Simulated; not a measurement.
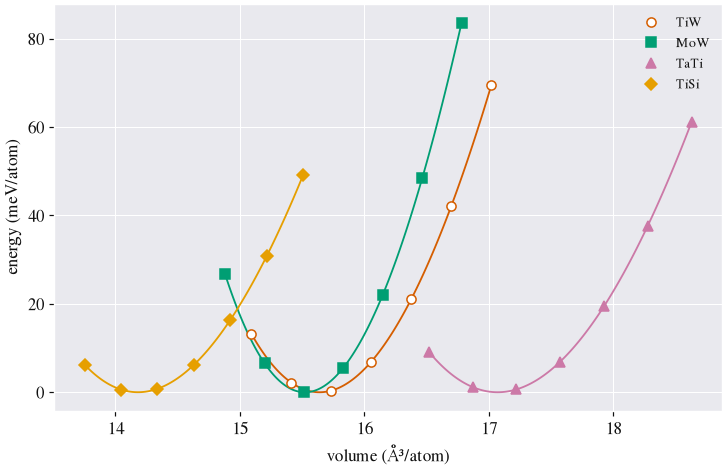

The plot gives the computed energy against volume, with one curve for each compound, for MoW, TaTi, TiSi and TiW (all in space group Cmmm (No. 65)).

How it was computed, with an electronic-structure code: plane-wave DFT, no spin polarisation; energies at scaled volumes of the given cell, shape and fractions fixed, counted from the fit's minimum, third-order Birch-Murnaghan fit. Level: PBEsol.

- occupations: Fermi–Dirac
- smearing width: 0.05 eV
- potentials: built-in PAW
- wave cutoff: 420 eV
- density cutoff: 1680 eV

Settings that differ: TiW: k mesh 10×10×6; MoW: k mesh 10×10×6; TaTi: k mesh 10×10×6; TiSi: k mesh 10×10×7.

Give the values behind the plot as a table.

TiW:
```
volume (Å³/atom)  energy (meV/atom)
           15.09              13.21
           15.41               2.18
           15.73               0.38
           16.06               6.93
           16.38              21.09
           16.70              42.13
           17.02              69.42
```

MoW:
```
volume (Å³/atom)  energy (meV/atom)
           14.88              26.70
           15.20               6.61
           15.51               0.00
           15.83               5.56
           16.15              22.09
           16.46              48.46
           16.78              83.67
```

TaTi:
```
volume (Å³/atom)  energy (meV/atom)
           16.52               9.12
           16.87               1.16
           17.22               0.65
           17.57               6.94
           17.92              19.46
           18.28              37.67
           18.63              61.10
```

TiSi:
```
volume (Å³/atom)  energy (meV/atom)
           13.75               6.25
           14.04               0.62
           14.34               0.77
           14.63               6.19
           14.92              16.36
           15.22              30.83
           15.51              49.16
```

Caveats: the atomic fractions, and in a volume scan the shape, are frozen while scaling, which makes layered, chain and framework solids too stiff.

Time and hardware: 4 timed runs behind this (PBEsol equation of state; inputs of 2 atoms) needed 22 to 28 s of wall time each, on one thread of Intel Xeon at 2.3 GHz. The hosts were shared, so the times are rough. The program was a development build.
